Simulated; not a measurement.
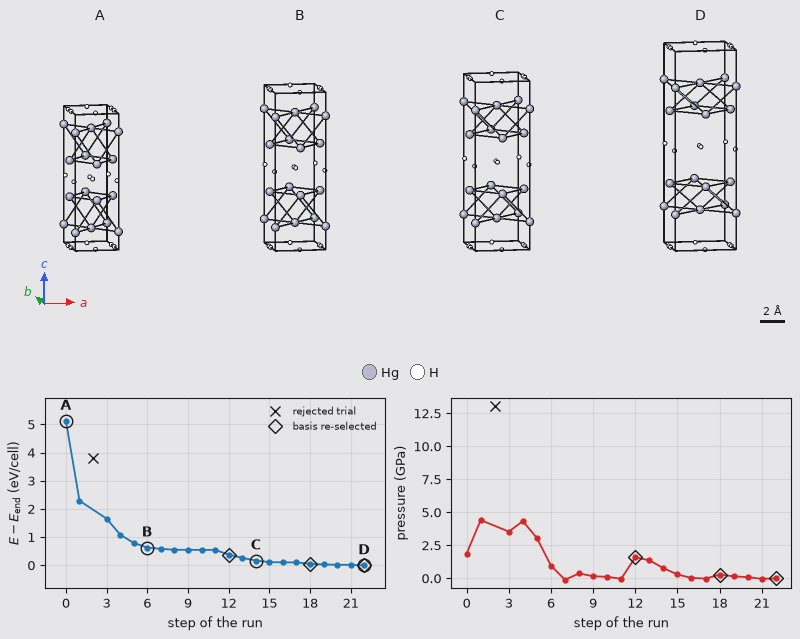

Frames of a relaxation of crystalline HgH (set up in Cmce) (coarse preliminary run), marked on the history of the run. The picture is a ball-and-stick view of the conventional cell (2 times the calculation's cell), seen slightly off an axis. Lengths and directions refer to the drawn axes.

Case: 4 H put on empty site 1 of 1 host cells, relaxed.

The calculation used an electronic-structure code, DFT PBE, scalar-relativistic, plane waves, PAW.

The input:
```yaml
crystal:
  lattice:
    - [2.7017118399, -5.8535241288, 0.0]
    - [2.7017118399, 5.8535241288, 0.0]
    - [0.0, 0.0, 3.7295818694]
  atoms:
    - { symbol: Hg, position: [0.3669814795, 0.6330185205, 0.5000677459] }
    - { symbol: Hg, position: [0.8669814795, 0.1330185205, 0.9999322541] }
    - { symbol: Hg, position: [0.1330185205, 0.8669814795, 6.77459e-05] }
    - { symbol: Hg, position: [0.6330185205, 0.3669814795, 0.4999322541] }
    - { symbol: H, position: [0.375, 0.375, 0.0] }
    - { symbol: H, position: [0.625, 0.625, 1.0] }
    - { symbol: H, position: [0.875, 0.875, 0.5] }
    - { symbol: H, position: [0.125, 0.125, 0.5] }
basis:
  ecutwfc: 420
kpoints:
  mp_grid: { grid: [4, 4, 6] }
hamiltonian:
  xc: pbe
scf:
  occupations: { method: gaussian, width: 0.1 }
output:
  forces: true
  stress: true
  eigenvalues: true
relax:
  adjacent_minimum: "off"
  f_tol: 0.0325
  max_steps: 70
  cell: { stress_tol: 0.24 }
```

Launched with:
```bash
dft run input.yaml --threads 2 --pin off --max-ram 5120MiB --backend cpu --events-out ev --progress --plain --runs-dir out
```

Q: What happens along the run?

A: The largest moves relative to the cell, 0.84 Å, are those of Hg1, Hg2, Hg3 and Hg4. Hg3 goes along +c. By element the largest moves are Hg 0.84 Å, H 0.29 Å. Cell: a 3.730 → 5.254 Å (+40.9 %), b 5.403 → 5.307 Å (−1.8 %), c 11.707 → 17.127 Å (+46.3 %). Volume +102.4 %. Some distances before and after: H5–H6 1.351 → 0.751 Å, Hg1–Hg2 3.283 → 3.734 Å, Hg1–Hg3 3.314 → 3.510 Å. New near contacts form: H5–H6 (1.35 → 0.75 Å), H7–H8 (1.35 → 0.75 Å). The space group stays Fmmm (No. 69). Over 18 accepted moves (22 points after the start) the energy falls by 5.129 eV per cell of the calculation. The largest force component goes from 2 to 0.0011 eV/Å. The pressure goes from 1.88 to 0.00 GPa. The line search rejected the trial step at point 2 of the run, counted from 0. The SCF was repeated 3 times at an unchanged geometry on a basis and grid sized afresh for the cell, which shifted the energy by 0.166 eV per cell of the calculation at most. Energy changes below include the shifts from bases selected anew. From step 0 to 6: H atoms move most (0.28 Å), volume +30.0 %, energy −4.496 eV per cell of the calculation. From step 6 to 14: Hg atoms move most (0.23 Å), volume +20.3 %, energy −0.461 eV per cell of the calculation. From step 14 to 22: Hg atoms move most (0.29 Å), volume +29.4 %, energy −0.171 eV per cell of the calculation.

Limits of the set-up: without a dispersion correction the spacing of layers or molecules that only dispersion holds together is unreliable.

Run time: the PBE cell relaxation behind this (8 atoms in its input) took 2.2 min (wall time) on 2 threads of Intel Xeon Platinum 8375C (Ice Lake), with a peak memory of 0.71 GiB. The machine was shared, so the time is rough. The program was a development build.
